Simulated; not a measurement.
**Two runs on SnS2**

System: SnS2 (P6₃mc, 6 atoms in the cell).
Method of run 1: Kohn-Sham DFT of a periodic cell, PBEsol, all-electron LAPW, scalar-relativistic, no spin polarisation.

The structure derives from a Materials Project entry. Text and figures count atoms from 1; the logs count them from 0 in places.

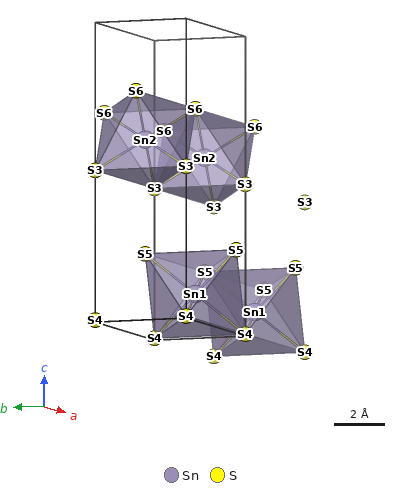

**Figure 1.** The input geometry (polyhedral view of the cell of the calculation, repeated 2 × 1 × 1, seen at an oblique angle; polyhedra are completed across the faces of the cell; atoms are numbered from 1 in the order of the input). An atom can appear more than once, as a periodic image.

### The input, run 1
```yaml
crystal:
  lattice:
    - [3.7479406126, 0.0, 0.0]
    - [-1.8739703063, 3.2458117824, 0.0]
    - [0.0, 0.0, 12.5809502282]
  atoms:
    - { symbol: Sn, position: [0.6666666667, 0.3333333333, 0.12501007] }
    - { symbol: Sn, position: [0.3333333333, 0.6666666667, 0.62501007] }
    - { symbol: S, position: [0.0, 0.0, 0.50658781] }
    - { symbol: S, position: [0.0, 0.0, 0.00658781] }
    - { symbol: S, position: [0.3333333333, 0.6666666667, 0.24340412] }
    - { symbol: S, position: [0.6666666667, 0.3333333333, 0.74340412] }
kpoints:
  mp_grid: { grid: [8, 8, 3] }
scf:
  occupations: { method: fermi_dirac, width: 0.05 }
hamiltonian:
  xc: pbesol
  pseudopotentials: { kind: all_electron, lapw: { basis_error: 0.002 } }
output:
  forces: true
  stress: true
  eigenvalues: true
```

Launched with:
```bash
dft run input.yaml --threads 4 --pin off --max-ram 12288MiB --backend cpu --events-out ev --progress --plain --runs-dir out
```

Hardware: 4 threads of Intel Xeon (Granite Rapids), 176 GiB of memory available, shared host.

### Output, shortened to warnings, some set-up lines, iterations and results (run 1)
```
Basis set: ecut = 206.50038898770788 eV, 1067 PW (Γ), exchange–correlation at level 2
Symmetry: 12 space group operations
k-points: 20 of 192 (time reversal used)
Initial density: superposition of atomic densities (chi_scale 0.1, normalization cell, long waves kept (reshape's long-wave potential 0.21 eV rms))
[...]
SCF iter   1: F=—  HF=-379415.498895 eV  |F-HF|=—  |Δ(HF+E_count)|=         —  Δρ=3.17e-2  dr2=2.58e0  ethr=2.58e-3  ⟨swp⟩=2.0  Hψ=8255  notcnv=0
SCF iter   2: F=—  HF=-379414.568575 eV  |F-HF|=—  |Δ(HF+E_count)|=   9.30e-1  Δρ=1.25e-2  dr2=2.72e-1  ethr=2.58e-3  ⟨swp⟩=3.0  Hψ=3715  notcnv=0
SCF iter   3: F=—  HF=-379414.514757 eV  |F-HF|=—  |Δ(HF+E_count)|=         —  Δρ=6.40e-3  dr2=7.31e-2  ethr=2.72e-4  ⟨swp⟩=2.0  Hψ=3610  notcnv=0
SCF iter   4: F=—  HF=-379414.510327 eV  |F-HF|=—  |Δ(HF+E_count)|=   4.43e-3  Δρ=1.17e-3  dr2=2.52e-3  ethr=2.55e-6  ⟨swp⟩=2.0  Hψ=5914  notcnv=0
SCF iter   5: F=—  HF=-379414.510477 eV  |F-HF|=—  |Δ(HF+E_count)|=   1.50e-4  Δρ=2.92e-4  dr2=1.59e-4  ethr=2.52e-6  ⟨swp⟩=2.1  Hψ=3410  notcnv=0
SCF iter   6: F=—  HF=-379414.510577 eV  |F-HF|=—  |Δ(HF+E_count)|=   1.00e-4  Δρ=1.36e-4  dr2=3.35e-5  ethr=1.59e-7  ⟨swp⟩=3.0  Hψ=3551  notcnv=0
SCF iter   7: F=—  HF=-379414.510649 eV  |F-HF|=—  |Δ(HF+E_count)|=   7.19e-5  Δρ=2.44e-5  dr2=1.80e-6  ethr=3.35e-8  ⟨swp⟩=3.0  Hψ=3661  notcnv=0
SCF iter   8: F=—  HF=-379414.510654 eV  |F-HF|=—  |Δ(HF+E_count)|=   5.02e-6  Δρ=9.16e-6  dr2=2.97e-7  ethr=1.80e-9  ⟨swp⟩=3.0  Hψ=3723  notcnv=0
SCF iter   9: F=-379414.510654 eV  HF=-379414.510654 eV  |F-HF|=2.75e-8  |Δ(HF+E_count)|=   2.44e-7  Δρ=5.06e-6  dr2=9.20e-8  ethr=2.97e-10  ⟨swp⟩=3.0  Hψ=3600  notcnv=0
SCF 1 converged in 9 iterations: F = -379414.510654 eV  dr2 = 9.20e-8
SCF converged after 9 iterations
Free energy (F): -379414.510654 eV
Harris-Foulkes:  -379414.510654 eV  (|F-HF|=2.75e-8)
Internal energy: -379414.510653 eV  (E = F + TS)
E sigma→0 (E₀):  -379414.510654 eV
Entropy (-TS):   -0.000001 eV (-0.000 meV/atom)
Fermi energy:    6.994019 eV
--- Per-component energies (eV) ---
  E_band       = -6662.800267
  E_kinetic    = 396932.726098
  E_xc         = -11563.665162
  E_electrostatic = -764783.571589  (all electrons and nuclei)
  E_smearing   = -0.000001  (= −TS)
  E_closure    = 0.000000  (closes the sum)
  E_atoms      = -379386.249549  (free atoms, spherical and without spin; not in F)
  Σ components = -379414.510654   (vs F -379414.510654, Δ=0.00e0)
  Basis errors (estimates in eV, not in F): energy 9.6e-4 per atom: plane waves 8.7e-4 (5.2e-4 summed), levels above the bands 4.6e-65, relativity 7.3e-8, radial functions 8.4e-5, core shells 7.5e-9; eigenvalues (radial functions only) 4.1e-6; not estimated: angular momenta, meshes, grids; target …
--- Forces (eV/Å), atoms counted from 1 ---
  atom   1  Sn     0.00000000     0.00000000     0.00067810
  atom   2  Sn     0.00000000    -0.00000000     0.00067810
  atom   3  S      0.00000000     0.00000000     0.47085759
  atom   4  S      0.00000000    -0.00000000     0.47085759
  atom   5  S     -0.00000000     0.00000000    -0.47152632
  atom   6  S      0.00000000    -0.00000000    -0.47152632
  max |Σ_I F_I| component: 1.87e-5 eV/Å
--- Stress (GPa, compression-positive) ---
       -4.763331       0.000000      -0.000000
        0.000000      -4.763331      -0.000000
        0.000000       0.000000      -3.308484
  P = ⅓ Tr σ = -4.2784 GPa (-42.784 kbar)
```

The input of run 2 differs as follows (lines with − go, lines with + come):
```diff
-  xc: pbesol
+  xc: lda
```

What does this change do to the results?

The total energies belong to different methods, so their difference says nothing on which is more stable or more accurate. The gap on the mesh goes from 1.21 to 1.11 eV. The pressure goes from −4.28 to −5.76 GPa. The largest force goes from 0.472 to 0.565 eV/Å. The functional changes from PBEsol to LDA. Along LDA, PBEsol, PBE and RPBE the binding weakens and the preferred volume grows, so the same cell is under more pressure with the later ones. The number of SCF iterations is the same.

### Output, shortened to warnings, some set-up lines, iterations and results (run 2)
```
Basis set: ecut = 206.92771901462618 eV, 1067 PW (Γ), exchange–correlation at level 2
Symmetry: 12 space group operations
k-points: 20 of 192 (time reversal used)
Initial density: superposition of atomic densities (chi_scale 0.1, normalization cell, long waves kept (reshape's long-wave potential 0.21 eV rms))
[...]
SCF iter   1: F=—  HF=-379213.892237 eV  |F-HF|=—  |Δ(HF+E_count)|=         —  Δρ=3.19e-2  dr2=2.60e0  ethr=2.60e-3  ⟨swp⟩=2.0  Hψ=8250  notcnv=0
SCF iter   2: F=—  HF=-379212.925994 eV  |F-HF|=—  |Δ(HF+E_count)|=   9.66e-1  Δρ=1.23e-2  dr2=2.60e-1  ethr=2.60e-4  ⟨swp⟩=2.0  Hψ=6292  notcnv=0
SCF iter   3: F=—  HF=-379212.858881 eV  |F-HF|=—  |Δ(HF+E_count)|=         —  Δρ=6.43e-3  dr2=7.37e-2  ethr=2.60e-4  ⟨swp⟩=2.0  Hψ=3623  notcnv=0
SCF iter   4: F=—  HF=-379212.845800 eV  |F-HF|=—  |Δ(HF+E_count)|=   1.31e-2  Δρ=1.12e-3  dr2=2.28e-3  ethr=7.37e-5  ⟨swp⟩=2.0  Hψ=3509  notcnv=0
SCF iter   5: F=—  HF=-379212.844904 eV  |F-HF|=—  |Δ(HF+E_count)|=   8.96e-4  Δρ=2.59e-4  dr2=1.18e-4  ethr=2.28e-6  ⟨swp⟩=2.2  Hψ=3476  notcnv=0
SCF iter   6: F=—  HF=-379212.844845 eV  |F-HF|=—  |Δ(HF+E_count)|=   5.85e-5  Δρ=1.14e-4  dr2=2.28e-5  ethr=1.18e-7  ⟨swp⟩=2.0  Hψ=3464  notcnv=0
SCF iter   7: F=—  HF=-379212.844859 eV  |F-HF|=—  |Δ(HF+E_count)|=   1.38e-5  Δρ=1.88e-5  dr2=8.85e-7  ethr=2.28e-8  ⟨swp⟩=2.8  Hψ=3494  notcnv=0
SCF iter   8: F=—  HF=-379212.844860 eV  |F-HF|=—  |Δ(HF+E_count)|=   7.23e-7  Δρ=7.99e-6  dr2=2.33e-7  ethr=8.85e-10  ⟨swp⟩=3.0  Hψ=3635  notcnv=0
SCF iter   9: F=-379212.844860 eV  HF=-379212.844860 eV  |F-HF|=5.23e-8  |Δ(HF+E_count)|=   1.19e-8  Δρ=3.92e-6  dr2=5.74e-8  ethr=2.33e-10  ⟨swp⟩=2.5  Hψ=3491  notcnv=0
SCF 1 converged in 9 iterations: F = -379212.844860 eV  dr2 = 5.74e-8
SCF converged after 9 iterations
Free energy (F): -379212.844860 eV
Harris-Foulkes:  -379212.844860 eV  (|F-HF|=5.23e-8)
Internal energy: -379212.844857 eV  (E = F + TS)
E sigma→0 (E₀):  -379212.844858 eV
Entropy (-TS):   -0.000002 eV (-0.000 meV/atom)
Fermi energy:    6.795839 eV
--- Per-component energies (eV) ---
  E_band       = -6671.928060
  E_kinetic    = 396626.769163
  E_xc         = -11357.801604
  E_electrostatic = -764481.812417  (all electrons and nuclei)
  E_smearing   = -0.000002  (= −TS)
  E_closure    = 0.000000  (closes the sum)
  E_atoms      = -379183.098635  (free atoms, spherical and without spin; not in F)
  Σ components = -379212.844860   (vs F -379212.844860, Δ=0.00e0)
  Basis errors (estimates in eV, not in F): energy 8.5e-4 per atom: plane waves 8.2e-4 (4.9e-4 summed), levels above the bands 4.6e-65, relativity 4.3e-9, radial functions 3.6e-5, core shells 7.6e-9; eigenvalues (radial functions only) 3.8e-6; not estimated: angular momenta, meshes, grids; target …
--- Forces (eV/Å), atoms counted from 1 ---
  atom   1  Sn     0.00000000     0.00000000     0.00127974
  atom   2  Sn     0.00000000    -0.00000000     0.00127974
  atom   3  S      0.00000000     0.00000000     0.56325349
  atom   4  S      0.00000000    -0.00000000     0.56325349
  atom   5  S      0.00000000     0.00000000    -0.56452236
  atom   6  S      0.00000000    -0.00000000    -0.56452236
  max |Σ_I F_I| component: 2.17e-5 eV/Å
--- Stress (GPa, compression-positive) ---
       -6.211195       0.000000       0.000000
        0.000000      -6.211195      -0.000000
        0.000000       0.000000      -4.865353
  P = ⅓ Tr σ = -5.7626 GPa (-57.626 kbar)
```

### The two runs side by side

| quantity | run 1 | run 2 |
| --- | --- | --- |
| outcome | converged | converged |
| free energy per atom (eV) | −63235.7518 | −63202.1408 |
| gap on the mesh (eV) | 1.21 | 1.11 |
| pressure (GPa) | −4.28 | −5.76 |
| largest force (eV/Å) | 0.472 | 0.565 |
| SCF iterations | 9 | 9 |
| irreducible k-points | 20 | 20 |
| plane waves at Γ | 1067 | 1067 |
| wall time (shared host) | 7.5 s | 6.8 s |

For run 2: The cell is under a tension of 5.8 GPa at this level, so it is not at its equilibrium volume.
